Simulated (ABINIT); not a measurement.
## Geometry relaxation of BaTiO$_{3}$ (part 4 of 4)

BaTiO$_{3}$ (P4mm, 5 atoms in the cell); Kohn-Sham DFT of a periodic cell, PBEsol, JTH PAW PBE v2.0, no spin polarisation (ABINIT 10.8.3); cutoff 625.86 eV, 5×5×5 k-mesh, fermi-dirac of 0.05 eV. The structure derives from an entry of the Crystallography Open Database.

Geometry of the input (Å; fractional positions):
```
3.9998  0.0000  0.0000
0.0000  3.9998  0.0000
0.0000  0.0000  4.0180
Ba 0.0000  0.0000  0.0000
Ti 0.5000  0.5000  0.4900
O  0.0000  0.5000  0.5170
O  0.5000  0.0000  0.5170
O  0.5000  0.5000  0.0190
```

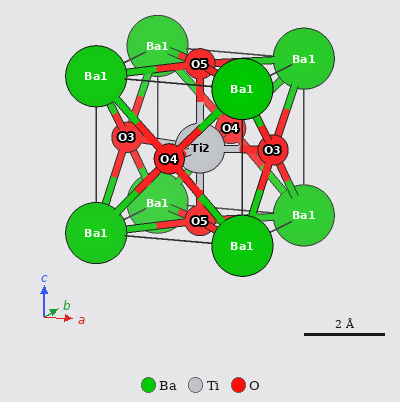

The geometry at step 3 of the log (ball-and-stick view of the cell of the calculation, seen slightly off an axis; atoms are numbered from 1 in the order of the input).

### What the program printed, continued
```
 Cartesian coordinates (xcart) [bohr]
  0.00000000000000E+00  0.00000000000000E+00 -2.29674617245205E-02
  3.74945707435621E+00  3.74945707435621E+00  3.69943418947752E+00
  0.00000000000000E+00  3.74945707435621E+00  3.97096798023197E+00
  3.74945707435621E+00  0.00000000000000E+00  3.97096798023197E+00
  3.74945707435621E+00  3.74945707435621E+00  2.34363172949944E-01
 Reduced coordinates (xred)
  0.00000000000000E+00  0.00000000000000E+00 -2.98991761551881E-03
  5.00000000000000E-01  5.00000000000000E-01  4.81594508929230E-01
  0.00000000000000E+00  5.00000000000000E-01  5.16942936801805E-01
  5.00000000000000E-01  0.00000000000000E+00  5.16942936801805E-01
  5.00000000000000E-01  5.00000000000000E-01  3.05095350821378E-02
 Cartesian forces (fcart) [Ha/bohr]; max,rms= 1.72211E-03 4.99765E-04 (free atoms)
 -0.00000000000000E+00 -0.00000000000000E+00  5.27707973662888E-04
 -0.00000000000000E+00 -0.00000000000000E+00  5.31876482454751E-04
 -0.00000000000000E+00 -0.00000000000000E+00  3.31260394662884E-04
 -0.00000000000000E+00 -0.00000000000000E+00  3.31260394662884E-04
 -0.00000000000000E+00 -0.00000000000000E+00 -1.72210524544341E-03
 Gradient of E wrt nuclear positions in reduced coordinates (gred)
 -0.00000000000000E+00 -0.00000000000000E+00 -4.05366108548232E-03
 -0.00000000000000E+00 -0.00000000000000E+00 -4.08568205677214E-03
 -0.00000000000000E+00 -0.00000000000000E+00 -2.54462209787315E-03
 -0.00000000000000E+00 -0.00000000000000E+00 -2.54462209787316E-03
  0.00000000000000E+00  0.00000000000000E+00  1.32285873380008E-02
 Scale of Primitive Cell (acell) [bohr]
  7.49891414871241E+00  7.49891414871241E+00  7.68163698066820E+00
 Real space primitive translations (rprimd) [bohr]
  7.49891414871241E+00  0.00000000000000E+00  0.00000000000000E+00
  0.00000000000000E+00  7.49891414871241E+00  0.00000000000000E+00
  0.00000000000000E+00  0.00000000000000E+00  7.68163698066820E+00
 Unitary Cell Volume (ucvol) [Bohr^3]=  4.31966972488704E+02
 Angles (23,13,12)= [degrees]
  9.00000000000000E+01  9.00000000000000E+01  9.00000000000000E+01
 Lengths [Bohr]
  7.49891414871241E+00  7.49891414871241E+00  7.68163698066820E+00
 Stress tensor in cartesian coordinates (strten) [Ha/bohr^3]
  6.33858694048042E-06  0.00000000000000E+00  0.00000000000000E+00
  0.00000000000000E+00  6.33858694048736E-06  0.00000000000000E+00
  0.00000000000000E+00  0.00000000000000E+00 -1.19171710133460E-05
 Total energy (etotal) [Ha]= -1.33069385947597E+02

 Difference of energy with previous step (new-old):
           Absolute (Ha)=-4.85315E-06
           Relative     =-3.64708E-08

--- Iteration: ( 7/60) Internal Cycle: (1/1)
--------------------------------------------------------------------------------

---SELF-CONSISTENT-FIELD CONVERGENCE--------------------------------------------

--- !BeginCycle
iteration_state: {dtset: 1, itime: 7, icycle: 1, }
solver: {iscf: 17, nstep: 100, nline: 4, wfoptalg: 10, }
tolerances: {tolvrs: 1.00E-09, }
...

     iter   Etot(hartree)      deltaE(h)  residm     nres2
 ETOT  1  -133.07056891357    -1.331E+02 6.258E-03 4.418E-01
 ETOT  2  -133.06949093272     1.078E-03 4.461E-05 4.583E-02
 ETOT  3  -133.06946415277     2.678E-05 3.538E-05 5.174E-02
 ETOT  4  -133.06939812246     6.603E-05 6.459E-05 3.761E-03
 ETOT  5  -133.06939988579    -1.763E-06 9.770E-06 2.869E-04
 ETOT  6  -133.06940016833    -2.825E-07 1.413E-05 4.779E-05
 ETOT  7  -133.06940013976     2.856E-08 3.826E-06 2.130E-06
 ETOT  8  -133.06940013973     3.584E-11 1.037E-05 3.285E-07
 ETOT  9  -133.06940013983    -1.065E-10 4.758E-06 4.162E-08
 ETOT 10  -133.06940013986    -2.072E-11 6.882E-06 4.148E-09
 ETOT 11  -133.06940013985     1.762E-12 3.335E-06 9.865E-10

 At SCF step   11       nres2   =  9.86E-10 < tolvrs=  1.00E-09 =>converged.

 Cartesian components of stress tensor (hartree/bohr^3)
  sigma(1 1)= -1.64210087E-06  sigma(3 2)=  0.00000000E+00
  sigma(2 2)= -1.64210087E-06  sigma(3 1)=  0.00000000E+00
  sigma(3 3)=  3.43523909E-06  sigma(2 1)=  0.00000000E+00

--- !ResultsGS
iteration_state: {dtset: 1, itime: 7, icycle: 1, }
comment   : Summary of ground state results
lattice_vectors:
- [  7.4926877,   0.0000000,   0.0000000, ]
- [  0.0000000,   7.4926877,   0.0000000, ]
- [  0.0000000,   0.0000000,   7.6849591, ]
lattice_lengths: [   7.49269,    7.49269,    7.68496, ]
lattice_angles: [ 90.000,  90.000,  90.000, ] # degrees, (23, 13, 12)
lattice_volume:   4.3143645E+02
convergence: {deltae:  1.762E-12, res2:  9.865E-10, residm:  3.335E-06, diffor: null, }
etotal    :  -1.33069400E+02
entropy   :   0.00000000E+00
fermie    :   1.83975148E-01
cartesian_stress_tensor: # hartree/bohr^3
- [ -1.64210087E-06,   0.00000000E+00,   0.00000000E+00, ]
- [  0.00000000E+00,  -1.64210087E-06,   0.00000000E+00, ]
- [  0.00000000E+00,   0.00000000E+00,   3.43523909E-06, ]
pressure_GPa:  -1.4812E-03
xred      :
- [  0.0000E+00,   0.0000E+00,  -2.0767E-03, Ba]
- [  5.0000E-01,   5.0000E-01,   4.8203E-01, Ti]
- [  0.0000E+00,   5.0000E-01,   5.1704E-01,  O]
- [  5.0000E-01,   0.0000E+00,   5.1704E-01,  O]
- [  5.0000E-01,   5.0000E-01,   2.8957E-02,  O]
cartesian_forces: # hartree/bohr
- [ -0.00000000E+00,  -0.00000000E+00,   1.27219856E-04, ]
- [ -0.00000000E+00,  -0.00000000E+00,  -3.13154745E-04, ]
- [ -0.00000000E+00,  -0.00000000E+00,  -2.55290870E-05, ]
- [ -0.00000000E+00,  -0.00000000E+00,  -2.55290870E-05, ]
- [ -0.00000000E+00,  -0.00000000E+00,   2.36993063E-04, ]
force_length_stats: {min:   2.55290870E-05, max:   3.13154745E-04, mean:   1.45685168E-04, }
...

 Integrated electronic density in atomic spheres:
 ------------------------------------------------
 Atom  Sphere_radius  Integrated_density
    1        2.31519          6.54348408
    2        2.30803         10.36645095
    3        1.41465          4.53566288
    4        1.41465          4.53566288
    5        1.41465          4.55646002

---OUTPUT-----------------------------------------------------------------------

 Cartesian coordinates (xcart) [bohr]
  0.00000000000000E+00  0.00000000000000E+00 -1.59593892873942E-02
  3.74634387287669E+00  3.74634387287669E+00  3.70439115588357E+00
  0.00000000000000E+00  3.74634387287669E+00  3.97346158760526E+00
  3.74634387287669E+00  0.00000000000000E+00  3.97346158760526E+00
  3.74634387287669E+00  3.74634387287669E+00  2.22536977225508E-01
 Reduced coordinates (xred)
  0.00000000000000E+00  0.00000000000000E+00 -2.07670451363419E-03
  5.00000000000000E-01  5.00000000000000E-01  4.82031341873864E-01
  0.00000000000000E+00  5.00000000000000E-01  5.17043946051851E-01
  5.00000000000000E-01  0.00000000000000E+00  5.17043946051851E-01
  5.00000000000000E-01  5.00000000000000E-01  2.89574705355271E-02
 Cartesian forces (fcart) [Ha/bohr]; max,rms= 3.13155E-04 1.06995E-04 (free atoms)
 -0.00000000000000E+00 -0.00000000000000E+00  1.27219855585751E-04
 -0.00000000000000E+00 -0.00000000000000E+00 -3.13154744982094E-04
 -0.00000000000000E+00 -0.00000000000000E+00 -2.55290869743017E-05
 -0.00000000000000E+00 -0.00000000000000E+00 -2.55290869743017E-05
 -0.00000000000000E+00 -0.00000000000000E+00  2.36993063344946E-04
 Gradient of E wrt nuclear positions in reduced coordinates (gred)
 -0.00000000000000E+00 -0.00000000000000E+00 -9.77679389171256E-04
  0.00000000000000E+00  0.00000000000000E+00  2.40658141278746E-03
  0.00000000000000E+00  0.00000000000000E+00  1.96189989716752E-04
  0.00000000000000E+00  0.00000000000000E+00  1.96189989716752E-04
 -0.00000000000000E+00 -0.00000000000000E+00 -1.82128200304971E-03
 Scale of Primitive Cell (acell) [bohr]
  7.49268774575339E+00  7.49268774575339E+00  7.68495911797560E+00
 Real space primitive translations (rprimd) [bohr]
  7.49268774575339E+00  0.00000000000000E+00  0.00000000000000E+00
  0.00000000000000E+00  7.49268774575339E+00  0.00000000000000E+00
  0.00000000000000E+00  0.00000000000000E+00  7.68495911797560E+00
 Unitary Cell Volume (ucvol) [Bohr^3]=  4.31436445669503E+02
 Angles (23,13,12)= [degrees]
  9.00000000000000E+01  9.00000000000000E+01  9.00000000000000E+01
 Lengths [Bohr]
  7.49268774575339E+00  7.49268774575339E+00  7.68495911797560E+00
 Stress tensor in cartesian coordinates (strten) [Ha/bohr^3]
 -1.64210087141500E-06  0.00000000000000E+00  0.00000000000000E+00
  0.00000000000000E+00 -1.64210087139419E-06  0.00000000000000E+00
  0.00000000000000E+00  0.00000000000000E+00  3.43523908764160E-06
 Total energy (etotal) [Ha]= -1.33069400139853E+02

 Difference of energy with previous step (new-old):
           Absolute (Ha)=-1.41923E-05
           Relative     =-1.06653E-07

 At Broyd/MD step   7, gradients are converged :
  max grad (force/stress) = 3.4352E-04 < tolmxf= 5.0000E-04 ha/bohr (free atoms)

================================================================================

 ----iterations are completed or convergence reached----

 Mean square residual over all n,k,spin=   77.428E-10; max=  33.351E-07
 reduced coordinates (array xred) for    5 atoms
       0.000000000000      0.000000000000     -0.002076704514
       0.500000000000      0.500000000000      0.482031341874
       0.000000000000      0.500000000000      0.517043946052
       0.500000000000      0.000000000000      0.517043946052
       0.500000000000      0.500000000000      0.028957470536
 rms dE/dt=  8.2758E-04; max dE/dt=  2.5690E-03; dE/dt below (all hartree)
    1       0.000000000000      0.000000000000     -0.000815273070
    2       0.000000000000      0.000000000000      0.002568987732
    3       0.000000000000      0.000000000000      0.000358596309
    4       0.000000000000      0.000000000000      0.000358596309
    5       0.000000000000      0.000000000000     -0.001658875684

 cartesian coordinates (angstrom) at end:
    1      0.00000000000000     0.00000000000000    -0.00844534510509
    2      1.98247980038750     1.98247980038749     1.96027937863433
    3      0.00000000000000     1.98247980038749     2.10266531913269
    4      1.98247980038750     0.00000000000000     2.10266531913269
    5      1.98247980038750     1.98247980038749     0.11776149685109

 cartesian forces (hartree/bohr) at end:
    1     -0.00000000000000    -0.00000000000000     0.00012721985559
    2     -0.00000000000000    -0.00000000000000    -0.00031315474498
    3     -0.00000000000000    -0.00000000000000    -0.00002552908697
    4     -0.00000000000000    -0.00000000000000    -0.00002552908697
    5     -0.00000000000000    -0.00000000000000     0.00023699306334
 frms,max,avg= 1.0699532E-04 3.1315474E-04   0.000E+00  0.000E+00 -2.113E-05 h/b

 cartesian forces (eV/Angstrom) at end:
    1     -0.00000000000000    -0.00000000000000     0.00654190800270
    2     -0.00000000000000    -0.00000000000000    -0.01610306443792
    3     -0.00000000000000    -0.00000000000000    -0.00131275843389
    4     -0.00000000000000    -0.00000000000000    -0.00131275843389
    5     -0.00000000000000    -0.00000000000000     0.01218667330301
 frms,max,avg= 5.5019204E-03 1.6103064E-02   0.000E+00  0.000E+00 -1.087E-03 e/A
 length scales=  7.492687745753  7.492687745753  7.684959117976 bohr
              =  3.964959600775  3.964959600775  4.066705229195 angstroms
 Fermi (or HOMO) energy (eV) =   5.00622   Average Vxc (eV)= -11.59444
 Eigenvalues (   eV  ) for nkpt=  18  k points:
 kpt#   1, nband= 24, wtk=  0.00800, kpt=  0.0000  0.0000  0.0000 (reduced coord)
 -52.06738  -28.48331  -28.40863  -28.40863  -20.72107  -12.77510  -12.13011  -12.05303
  -5.93180   -5.88235   -5.88235    1.71356    1.77285    1.77285    2.68708    2.68708
   2.88034    3.62362    3.73259    3.73259    5.93550    6.33399    6.33399    8.33742
 prteigrs : prtvol=0 or 1, do not print more k-points.

--- !EnergyTerms
iteration_state     : {dtset: 1, itime: 7, icycle: 1, }
comment             : Components of total free energy in Hartree
kinetic             :  3.96286278523034E+01
hartree             :  2.93707489565886E+01
xc                  : -2.16470668288045E+01
Ewald energy        : -1.03508682010872E+02
psp_core            :  9.36013823551628E+00
local_psp           : -9.01064067320172E+01
PAW spherical_terms :  3.83323977354336E+00
internal            : -1.33069400753742E+02
'-kT*entropy'       : -1.93477984396512E-11
total_energy        : -1.33069400753762E+02
total_energy_eV     : -3.62100286143184E+03
...

--- !EnergyTermsDC
iteration_state     : {dtset: 1, itime: 7, icycle: 1, }
comment             : '"Double-counting" decomposition of free energy'
band_energy         : -1.43444800478045E+01
Ewald energy        : -1.03508682010872E+02
psp_core            :  9.36013823551628E+00
xc_dc               : -2.75463689922997E+01
PAW spherical_terms :  2.96999267562620E+00
internal            : -1.33069400139834E+02
'-kT*entropy'       : -1.93477984396512E-11
total_energy_dc     : -1.33069400139853E+02
total_energy_dc_eV  : -3.62100284472655E+03
...

--- !EnergyTermsWithPAWCore
iteration_state     : {dtset: 1, itime: 7, icycle: 1, }
comment             : 'Components of total free energy, including PAW core contributions'
Total energy        : -9.21072106364987E+03
Total energy DC     : -9.21072106303596E+03
Total energy (eV)   : -2.50636488466970E+05
Total energy DC (eV): -2.50636488450264E+05
...

 rms coord change=  3.3363E-03   atom, delta coord (reduced):
     1        0.000000000000      0.000000000000     -0.002076704514
     2        0.000000000000      0.000000000000     -0.007968658131
     3        0.000000000000      0.000000000000      0.000043946054
     4        0.000000000000      0.000000000000      0.000043946054
     5        0.000000000000      0.000000000000      0.009957470536

 Cartesian components of stress tensor (hartree/bohr^3)
  sigma(1 1)= -1.64210087E-06  sigma(3 2)=  0.00000000E+00
  sigma(2 2)= -1.64210087E-06  sigma(3 1)=  0.00000000E+00
  sigma(3 3)=  3.43523909E-06  sigma(2 1)=  0.00000000E+00

-Cartesian components of stress tensor (GPa)         [Pressure= -1.4812E-03 GPa]
- sigma(1 1)= -4.83122756E-02  sigma(3 2)=  0.00000000E+00
- sigma(2 2)= -4.83122756E-02  sigma(3 1)=  0.00000000E+00
- sigma(3 3)=  1.01068223E-01  sigma(2 1)=  0.00000000E+00

== END DATASET(S) ==============================================================
================================================================================

 -outvars: echo values of variables after computation  --------
            acell      7.4926877458E+00  7.4926877458E+00  7.6849591180E+00 Bohr
           etotal     -1.3306940014E+02
            fcart     -0.0000000000E+00 -0.0000000000E+00  1.2721985559E-04
                      -0.0000000000E+00 -0.0000000000E+00 -3.1315474498E-04
                      -0.0000000000E+00 -0.0000000000E+00 -2.5529086974E-05
                      -0.0000000000E+00 -0.0000000000E+00 -2.5529086974E-05
                      -0.0000000000E+00 -0.0000000000E+00  2.3699306334E-04
           strten     -1.6421008714E-06 -1.6421008714E-06  3.4352390876E-06
                       0.0000000000E+00  0.0000000000E+00  0.0000000000E+00
           xangst      0.0000000000E+00  0.0000000000E+00 -8.4453451051E-03
                       1.9824798004E+00  1.9824798004E+00  1.9602793786E+00
                       0.0000000000E+00  1.9824798004E+00  2.1026653191E+00
                       1.9824798004E+00  0.0000000000E+00  2.1026653191E+00
                       1.9824798004E+00  1.9824798004E+00  1.1776149685E-01
             xred      0.0000000000E+00  0.0000000000E+00 -2.0767045136E-03
                       5.0000000000E-01  5.0000000000E-01  4.8203134187E-01
                       0.0000000000E+00  5.0000000000E-01  5.1704394605E-01
                       5.0000000000E-01  0.0000000000E+00  5.1704394605E-01
                       5.0000000000E-01  5.0000000000E-01  2.8957470536E-02
 Calculation completed.
```

### Trajectory as extended XYZ (Å, eV, eV/Å), 7 frames, from step=0 to step=6
```
5
Lattice="3.9998 0.0000 0.0000 0.0000 3.9998 0.0000 0.0000 0.0000 4.0180" Properties=species:S:1:pos:R:3:forces:R:3 step=0 energy=-3620.98764
Ba    0.0000    0.0000    0.0000    0.0000   0.0000   0.0457
Ti    1.9999    1.9999    1.9688    0.0000   0.0000  -0.1532
O     0.0000    1.9999    2.0773    0.0000   0.0000  -0.1079
O     1.9999    0.0000    2.0773    0.0000   0.0000  -0.1079
O     1.9999    1.9999    0.0763    0.0000   0.0000   0.3232
5
Lattice="3.9891 0.0000 0.0000 0.0000 3.9891 0.0000 0.0000 0.0000 4.0112" Properties=species:S:1:pos:R:3:forces:R:3 step=1 energy=-3620.99402
Ba    0.0000    0.0000    0.0005    0.0000   0.0000   0.0444
Ti    1.9945    1.9945    1.9639    0.0000   0.0000  -0.1203
O     0.0000    1.9945    2.0727    0.0000   0.0000  -0.0865
O     1.9945    0.0000    2.0727    0.0000   0.0000  -0.0865
O     1.9945    1.9945    0.0795    0.0000   0.0000   0.2489
5
Lattice="3.9784 0.0000 0.0000 0.0000 3.9784 0.0000 0.0000 0.0000 4.0112" Properties=species:S:1:pos:R:3:forces:R:3 step=2 energy=-3620.99895
Ba    0.0000    0.0000    0.0040    0.0000   0.0000   0.0071
Ti    1.9892    1.9892    1.9564    0.0000   0.0000  -0.0446
O     0.0000    1.9892    2.0671    0.0000   0.0000   0.0045
O     1.9892    0.0000    2.0671    0.0000   0.0000   0.0045
O     1.9892    1.9892    0.0946    0.0000   0.0000   0.0286
5
Lattice="3.9760 0.0000 0.0000 0.0000 3.9760 0.0000 0.0000 0.0000 4.0186" Properties=species:S:1:pos:R:3:forces:R:3 step=3 energy=-3620.99999
Ba    0.0000    0.0000    0.0050    0.0000   0.0000  -0.0139
Ti    1.9880    1.9880    1.9557    0.0000   0.0000  -0.0232
O     0.0000    1.9880    2.0703    0.0000   0.0000   0.0212
O     1.9880    0.0000    2.0703    0.0000   0.0000   0.0212
O     1.9880    1.9880    0.0994    0.0000   0.0000  -0.0053
5
Lattice="3.9667 0.0000 0.0000 0.0000 3.9667 0.0000 0.0000 0.0000 4.0501" Properties=species:S:1:pos:R:3:forces:R:3 step=4 energy=-3621.00233
Ba    0.0000    0.0000    0.0013    0.0000   0.0000  -0.0377
Ti    1.9833    1.9833    1.9573    0.0000   0.0000   0.0083
O     0.0000    1.9833    2.0892    0.0000   0.0000   0.0270
O     1.9833    0.0000    2.0892    0.0000   0.0000   0.0270
O     1.9833    1.9833    0.1123    0.0000   0.0000  -0.0246
5
Lattice="3.9683 0.0000 0.0000 0.0000 3.9683 0.0000 0.0000 0.0000 4.0649" Properties=species:S:1:pos:R:3:forces:R:3 step=5 energy=-3621.00246
Ba    0.0000    0.0000   -0.0122    0.0000   0.0000   0.0271
Ti    1.9841    1.9841    1.9577    0.0000   0.0000   0.0273
O     0.0000    1.9841    2.1013    0.0000   0.0000   0.0170
O     1.9841    0.0000    2.1013    0.0000   0.0000   0.0170
O     1.9841    1.9841    0.1240    0.0000   0.0000  -0.0886
5
Lattice="3.9650 0.0000 0.0000 0.0000 3.9650 0.0000 0.0000 0.0000 4.0667" Properties=species:S:1:pos:R:3:forces:R:3 step=6 energy=-3621.00284
Ba    0.0000    0.0000   -0.0084    0.0000   0.0000   0.0065
Ti    1.9825    1.9825    1.9603    0.0000   0.0000  -0.0161
O     0.0000    1.9825    2.1027    0.0000   0.0000  -0.0013
O     1.9825    0.0000    2.1027    0.0000   0.0000  -0.0013
O     1.9825    1.9825    0.1178    0.0000   0.0000   0.0122
```

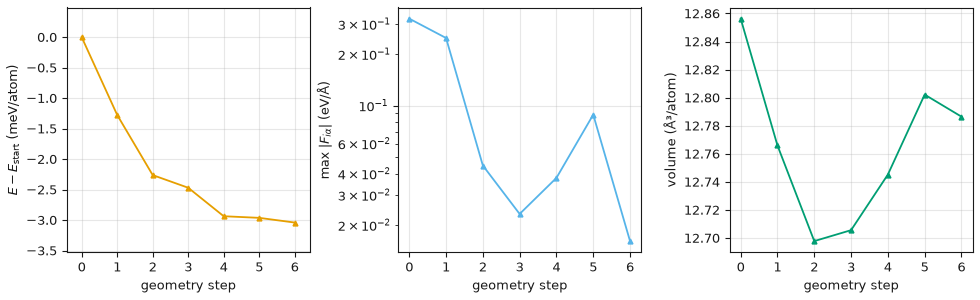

Progress of the relaxation, step by step (steps are counted from 0).

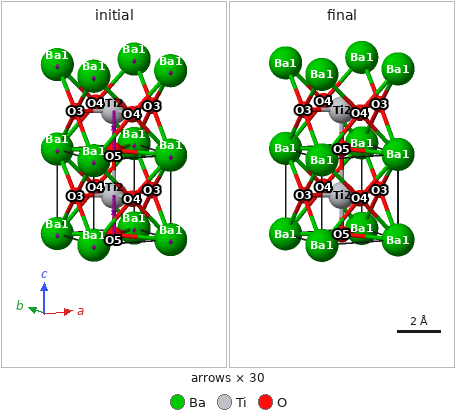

Before (left) and after (right) the relaxation, at one scale (ball-and-stick view of the cell of the calculation, repeated 1 × 1 × 2, seen slightly off an axis). The pink arrows give the displacements (without the part carried along by the change of the cell), magnified 30 times. Over 6 geometry steps the energy falls by 3.0 meV per atom. The largest force component goes from 0.32 to 0.016 eV/Å. The largest move relative to the cell is that of O5, 0.040 Å. Largest moves by element: O 0.040 Å, Ti 0.032 Å, Ba 0.008 Å. The drawn cell changes as follows: a = b 4.000 → 3.965 Å (−0.9 %), c 4.018 → 4.067 Å (+1.2 %); the volume changes by −0.5 %. Among the contacts that change: Ti2–O5 2.126 → 2.224 Å, Ba1–O5 2.829 → 2.806 Å, Ti2–O3 2.003 → 1.988 Å, Ba1–O3 2.884 → 2.896 Å. Among the angles that change: Ba1–O5–Ba1 176.9° → 174.8°, Ti2–O3–Ti2 173.8° → 171.8°, O3–Ti2–O3 173.8° → 171.8°. The space group stays P4mm (No. 99). (Atoms are counted from 1 in the order of the input.)

Run time: the PBEsol cell relaxation behind this (5 atoms in its input) took 6.7 min of wall time on one thread of Arm Neoverse V2. Command: `abinit run.abi > log 2>&1`. The host was shared with other jobs, which can slow a run.
